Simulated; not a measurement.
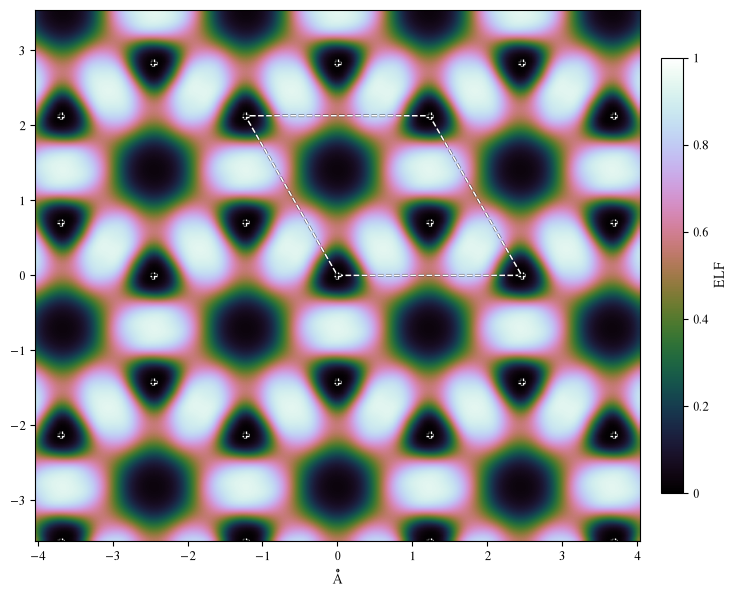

The electron localisation function on a plane through atoms (crosses mark nuclei in the plane).

Theory: DFT PBEsol, scalar-relativistic, plane waves, PAW.

Candidates:
A. ZrB, a = 3.44 Å, b = 3.44 Å, c = 4.67 Å, α = 90.00°, β = 90.00°, γ = 90.00°. Space group I4/mmm; changed on purpose from its base cell (strain along c alone, the other axes held, atoms relaxed: -4.0 %); computed pressure about 8 GPa in this cell.
B. C, a = 2.46 Å, b = 2.46 Å, c = 10.79 Å, α = 90.00°, β = 90.00°, γ = 120.00°. Space group R-3m.
C. Ge, a = 5.92 Å, b = 5.92 Å, c = 6.97 Å, α = 90.00°, β = 90.00°, γ = 90.00°. Space group P4₃2₁2.

### Which system is this?

Candidate B: C on the (001) plane of the conventional cell, which holds C. C–C (1.42 Å): the ELF peaks at about 0.95 between the atoms (localised, covalent bonding).

Cost: 3 timed runs behind this (inputs of 2 to 12 atoms) took 16 to 92 s of wall time each, on 1 to 4 threads of various Arm Neoverse and Intel Xeon processors. The hosts were shared, so the times are rough. The program was a development build.
